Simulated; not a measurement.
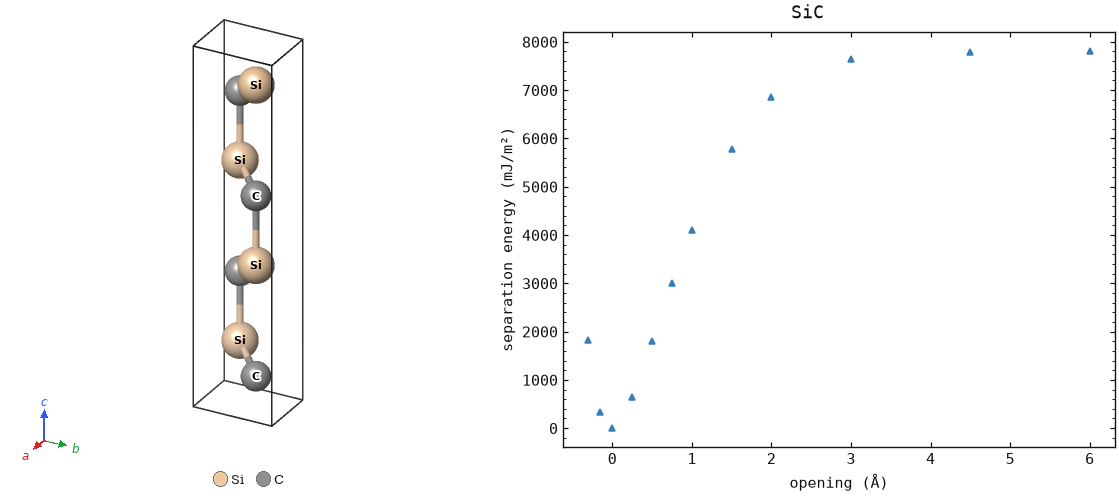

The picture above shows the separation energy against opening for SiC, space group P6_3mc (No. 186). The cell is drawn beside the plot.

Starting cell:
```xyz
8
Lattice="-3.0760 0.0000 0.0000 -1.5380 -2.6639 0.0000 0.0000 0.0000 10.0960" Properties=species:S:1:pos:R:3 pbc="T T T"
Si   -1.5380   -0.8880    6.6003
Si   -1.5380   -0.8880    1.5523
Si   -3.0760   -1.7759    9.1243
Si   -3.0760   -1.7759    4.0763
C    -1.5380   -0.8880    8.5437
C    -1.5380   -0.8880    3.4957
C    -3.0760   -1.7759    0.9717
C    -3.0760   -1.7759    6.0197
```

Calculation: rigid opening of a crystal across a plane by lengthening cell vector c along the normal, one cut a cell, unrelaxed, by plane-wave density functional theory with PAW datasets, free energies less that of the undisturbed cell; scalar-relativistic. Level: PBE, no spin polarisation.

- wave cutoff: 420 eV
- k mesh: 10×10×3
- occupations: Gaussian
- smearing width: 0.05 eV
- k shift: (0, 0, 0) (mesh steps)
- start: as given
- height of the cut: 0 (fraction of cell vector c)

From this curve and the settings, what does the calculation give for the traction and gap on the k mesh at the same points?

The traction goes from −158 GPa at opening −0.30 Å to 0 GPa at 6.00 Å, not monotonically, with a high of 49 GPa at 0.50 Å. The gap on the k mesh is zero at opening 3.00 Å, 4.50 Å and 6.00 Å and open elsewhere, at most 2.559 eV at 0.25 Å.

```json
{"opening (Å)": "-0.30", "traction (GPa)": "-158", "gap on the k mesh (eV)": "2.315"}
{"opening (Å)": "-0.15", "traction (GPa)": "-53", "gap on the k mesh (eV)": "2.450"}
{"opening (Å)": "0.00", "traction (GPa)": "3", "gap on the k mesh (eV)": "2.482"}
{"opening (Å)": "0.25", "traction (GPa)": "41", "gap on the k mesh (eV)": "2.559"}
{"opening (Å)": "0.50", "traction (GPa)": "49", "gap on the k mesh (eV)": "2.209"}
{"opening (Å)": "0.75", "traction (GPa)": "47", "gap on the k mesh (eV)": "1.584"}
{"opening (Å)": "1.00", "traction (GPa)": "41", "gap on the k mesh (eV)": "1.049"}
{"opening (Å)": "1.50", "traction (GPa)": "27", "gap on the k mesh (eV)": "0.343"}
{"opening (Å)": "2.00", "traction (GPa)": "16", "gap on the k mesh (eV)": "0.008"}
{"opening (Å)": "3.00", "traction (GPa)": "3", "gap on the k mesh (eV)": "0.000"}
{"opening (Å)": "4.50", "traction (GPa)": "0", "gap on the k mesh (eV)": "0.000"}
{"opening (Å)": "6.00", "traction (GPa)": "0", "gap on the k mesh (eV)": "0.000"}
```

Keep in mind: gap closes along the scan on a mesh chosen for the insulator; odd k mesh can miss points on the zone edge; reference crystal is not relaxed.

Cost: 12 of the runs behind this (PBE single point; inputs of 8 atoms) needed 2.8 to 15 s of wall time each (median 4.2 s), on 2 threads of Intel Xeon Platinum 8259CL (Skylake/Cascade Lake). Launch command: `dft run input.yaml --threads 2 --pin off --max-ram 5120MiB --backend cpu --events-out ev --progress --plain --runs-dir out`. The hosts were shared with other jobs. The program was a development build.
